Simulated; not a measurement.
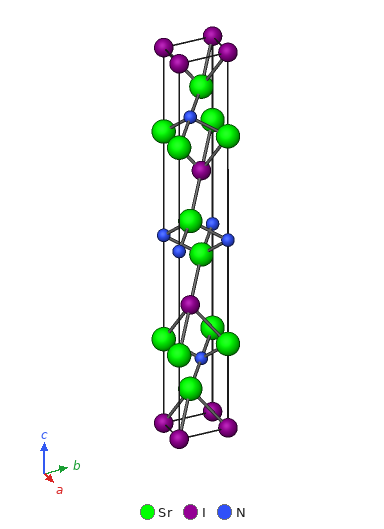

Shown here is a ball-and-stick view of the crystal, taken slightly off an axis. The conventional unit cell is drawn as a box.

Q: Count the atoms and give the formula.

A: Sr2IN. The cell holds 6 Sr, 3 I, 3 N, counting shared atoms by their share.

Q: Give the crystal system and centring.

A: Rhombohedral (trigonal R) lattice; the crystal system is trigonal.

Q: What space-group symmetry does the structure have?

A: R-3m (No. 166), with Sr on 6c, I on 3a and N on 3b.

Q: Does the bonding give isolated units, chains, sheets or a framework?

A: The bonds build a three-dimensional framework.

The model was built from a structure as deposited in the Crystallography Open Database. Earlier steps of the study may have refined or changed the cell and positions. It was run through an electronic-structure code as a DFT input.

The LDA single point behind this (4 atoms in its input) took 12 s of wall time on 2 threads of Arm Neoverse N1, with a peak memory of 0.42 GiB. The host was shared with other jobs. The program was a development build.
